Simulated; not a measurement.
# Calculations on Y

### Relaxation

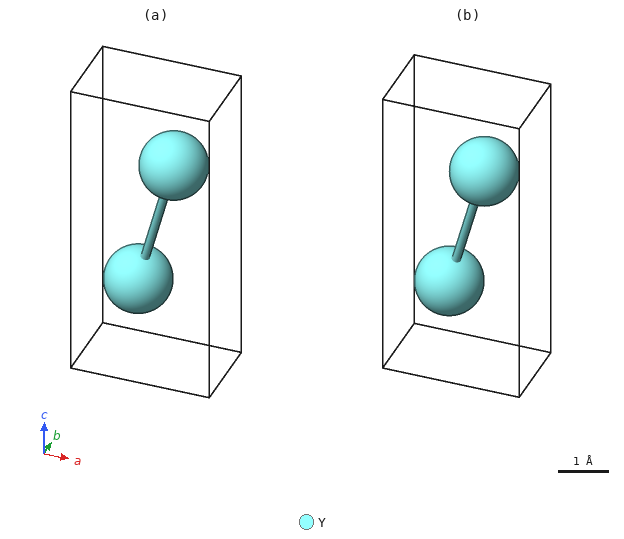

The structure of solid Y (set up in P6_3/mmc) before (left) and after (right) a relaxation, at one scale.

Style: ball-and-stick. Shown: the cell of the calculation, slightly off an axis.

Computed with DFT PBEsol, scalar-relativistic, plane waves, PAW.

Input file:
```yaml
crystal:
  lattice:
    - [3.6514992371, 0.0, 0.0]
    - [-1.8257496185, 3.1622911012, 0.0]
    - [0.0, 0.0, 5.7474]
  atoms:
    - { symbol: "Y", position: [0.3333333333, 0.6666666667, 0.25] }
    - { symbol: "Y", position: [0.6666666667, 0.3333333333, 0.75] }
basis:
  ecutwfc: 420
kpoints:
  mp_grid: { grid: [15, 15, 8] }
hamiltonian:
  xc: pbesol
scf:
  occupations: { method: gaussian, width: 0.1 }
output:
  forces: true
  stress: true
  eigenvalues: true
relax:
  adjacent_minimum: "off"
  f_tol: 0.005
  max_steps: 80
  cell: { stress_tol: 0.05 }
```

Question: Summarise the run.

Answer: Over 2 accepted moves (3 points after the start) the energy falls by 14.8 meV per atom. All forces vanish by symmetry, so only the cell relaxes. The pressure goes from −2.28 to 0.01 GPa. At 1 point the geometry stayed and the basis and grid were re-selected for the new cell (energy shift of less than 0.05 meV per atom at most each time). The atoms keep their places relative to the cell (all moves are under 0.005 Å). The volume changes by −5.7 %, with a = b 3.651 → 3.598 Å (−1.5 %), c 5.747 → 5.585 Å (−2.8 %). Near-neighbour distances that change, for instance: Y1–Y2 3.564 → 3.480 Å, Y1–Y1 3.651 → 3.598 Å. The space group stays P6_3/mmc (No. 194).

### Relaxation

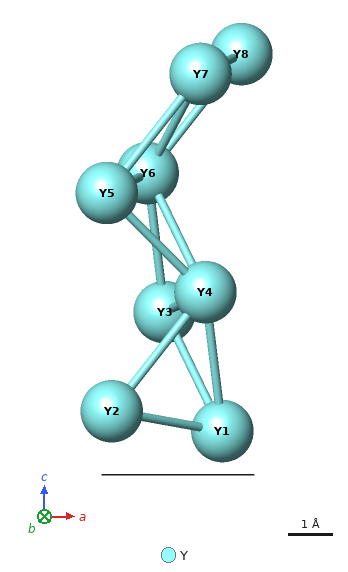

This is the input geometry for a relaxation of a slab of composition Y (cut from the P6_3/mmc phase). A ball-and-stick model of the cell of the calculation, outlined in the plane, without the vacuum, seen along the b axis.

Case: (1 0 1) slab, atoms relaxed. The slab is the (1 0 1) face of Y.

The calculation used an electronic-structure code, DFT PBEsol, scalar-relativistic, plane waves, PAW.

Input
```yaml
crystal:
  lattice:
    - [3.5976028896, 0.0, 0.0]
    - [-1.7988014448, 6.3951490458, 0.0]
    - [0.0, 0.0, 23.6160713974]
  atoms:
    - { symbol: "Y", position: [0.7931218067, 0.5862436135, 0.3175803407] }
    - { symbol: "Y", position: [0.0629008428, 0.1258016857, 0.3367824101] }
    - { symbol: "Y", position: [0.4117960233, 0.8235920465, 0.4327927571] }
    - { symbol: "Y", position: [0.6815750594, 0.3631501187, 0.4519948265] }
    - { symbol: "Y", position: [0.0304702398, 0.0609404796, 0.5480051735] }
    - { symbol: "Y", position: [0.3002492759, 0.6004985518, 0.5672072429] }
    - { symbol: "Y", position: [0.6491444563, 0.2982889127, 0.6632175899] }
    - { symbol: "Y", position: [0.9189234924, 0.8378469848, 0.6824196593] }
basis:
  ecutwfc: 420
kpoints:
  mp_grid: { grid: [10, 6, 1] }
hamiltonian:
  xc: pbesol
scf:
  occupations: { method: gaussian, width: 0.1 }
output:
  forces: true
  eigenvalues: true
relax:
  adjacent_minimum: "off"
  f_tol: 0.02
  max_steps: 60
efield:
  axis: 3
  dipole_correction: true
```

**Where does the relaxation end?**

Over 2 geometry steps the energy falls by 96.3 meV per cell of the calculation. The largest force component goes from 0.37 to 0.007 eV/Å. The largest moves relative to the layer's centre, 0.15 Å, are those of Y1 and Y8. Y8 goes along the normal (−c). The cell stays as it was. Some distances before and after: Y1–Y3 3.598 → 3.464 Å, Y1–Y4 3.480 → 3.347 Å, Y2–Y4 3.598 → 3.516 Å, Y3–Y6 3.480 → 3.557 Å.

Step by step:

| step | E − E(0), meV/atom | largest force component, eV/Å |
| --- | --- | --- |
| 0 | 0.00 | 0.3677 |
| 1 | -11.76 | 0.0794 |
| 2 | -12.03 | 0.0070 |

The end point in the same view:

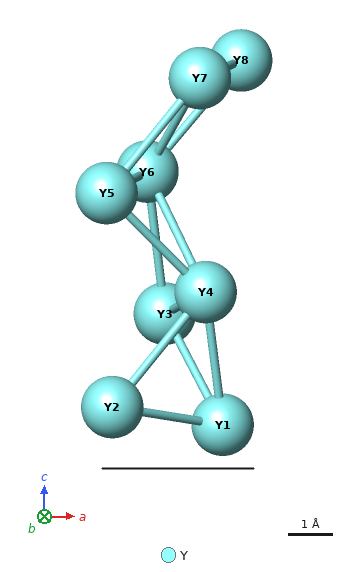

### A change

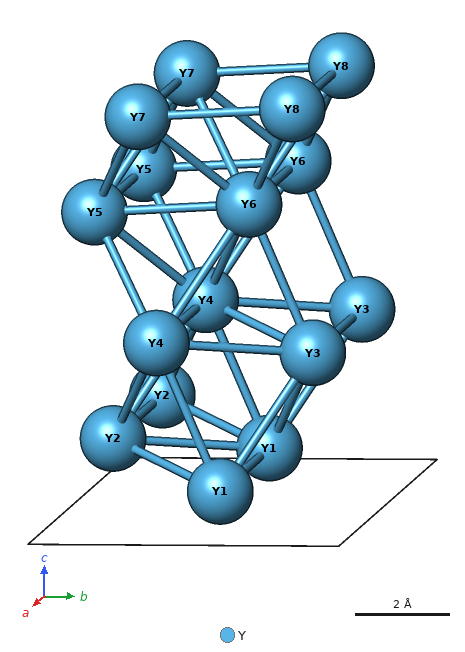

Reference structure: a (1 0 1) slab of Y as cut from the relaxed bulk. A ball-and-stick model of the 2 × 1 repeat of the cell, outlined in the plane, without the vacuum, seen slightly off an axis.

These are results of DFT PBEsol, scalar-relativistic, plane waves, PAW, not measurements. Set-up: plane-wave cutoff 420 eV; occupations gaussian; smearing width 0.1 eV; no spin polarisation. The k-mesh is chosen for each cell (10×6×13, 10×6×1).

The variant: The atoms of the slab are relaxed at the bulk's in-plane cell.

The input:

The input is the one shown above.

### What does the calculation give for the changed structure?

The surface energy (mean of the two faces) falls from 1.13 to 1.09 J/m². The top spacing, between the Y and Y planes, goes from 0.45 to 0.40 Å (−11.2 %), the bottom one (Y to Y) from 0.45 to 0.40 Å (−11.2 %). The cell stays as it was. The largest moves relative to the layer's centre, 0.15 Å, are those of Y1 and Y8. Y8 goes along the normal (−c). Near-neighbour distances before and after: Y–Y 3.598 → 3.462 to 3.611 Å, Y–Y 3.480 → 3.347 to 3.557 Å.

Drawn alike, the variant:

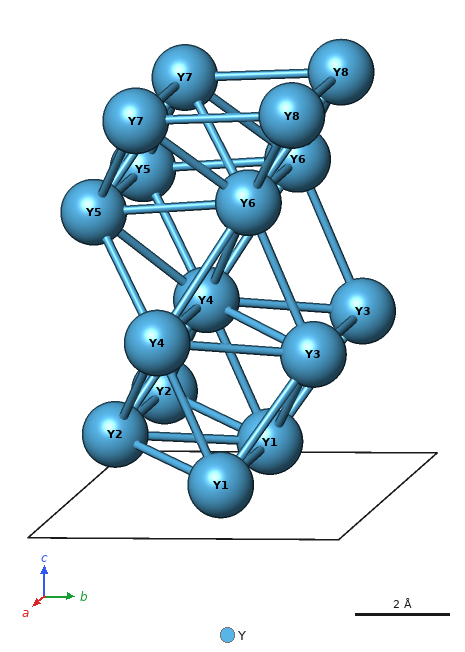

Wall-clock times, where recorded: PBEsol cell relaxation (2 atoms), 14 s on one thread of Arm Neoverse V2; PBEsol single point (2 runs, 2 to 8 atoms), 18 s to 2.1 min each on one thread (processor not recorded); PBEsol relaxation (8 atoms), 5.3 min on one thread (processor not recorded). Each time covers all that its run computed. Some hosts were shared, and the program was a development build.
